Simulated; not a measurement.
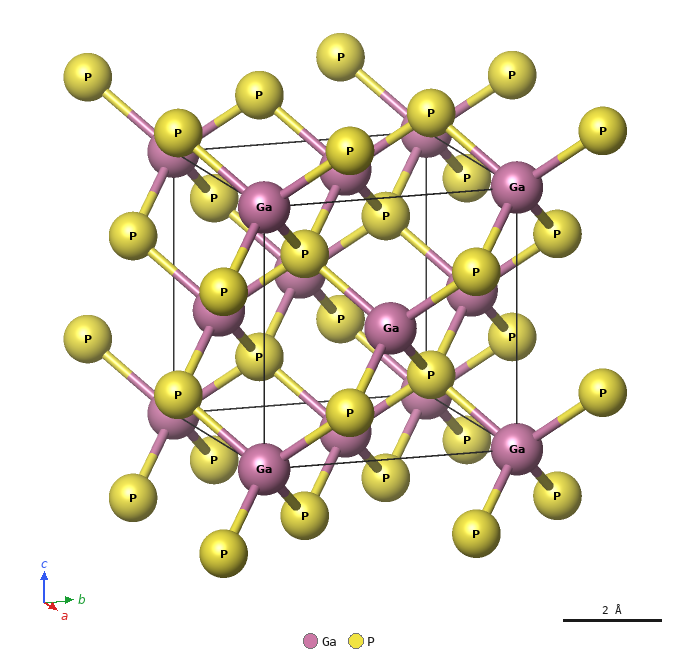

Ball-and-stick drawing of the structure, looking slightly off an axis. Thin lines show the conventional unit cell, with boundary atoms drawn in all their periodic places. Bonded neighbours in the next cells are drawn too.

Bonds shown: Ga–P up to 2.98 Å (cut-off distances).

The composition is GaP.

Q: Which textbook structure type do you recognise?

A: Zinc blende (sphalerite type).

Q: What does the coordination shell of Ga look like?

A: Each Ga has four P in a tetrahedral arrangement at about 2.4 Å.

Q: To which atoms is each P bonded?

A: Each P has four Ga in a tetrahedral arrangement at about 2.4 Å.

Q: What is the topology of the bonding, in broad terms?

A: The bonds build a three-dimensional framework.

The cell started as a structure as deposited in the Crystallography Open Database. Earlier steps of the study may have refined or changed the cell and positions. It was run through an electronic-structure code as a DFT input.

The PBE phonon run behind this took 6.5 s of wall time on 2 threads of Intel Xeon Platinum 8488C (Sapphire Rapids), with a peak memory of 0.43 GiB. The host was shared, and the program was a development build.
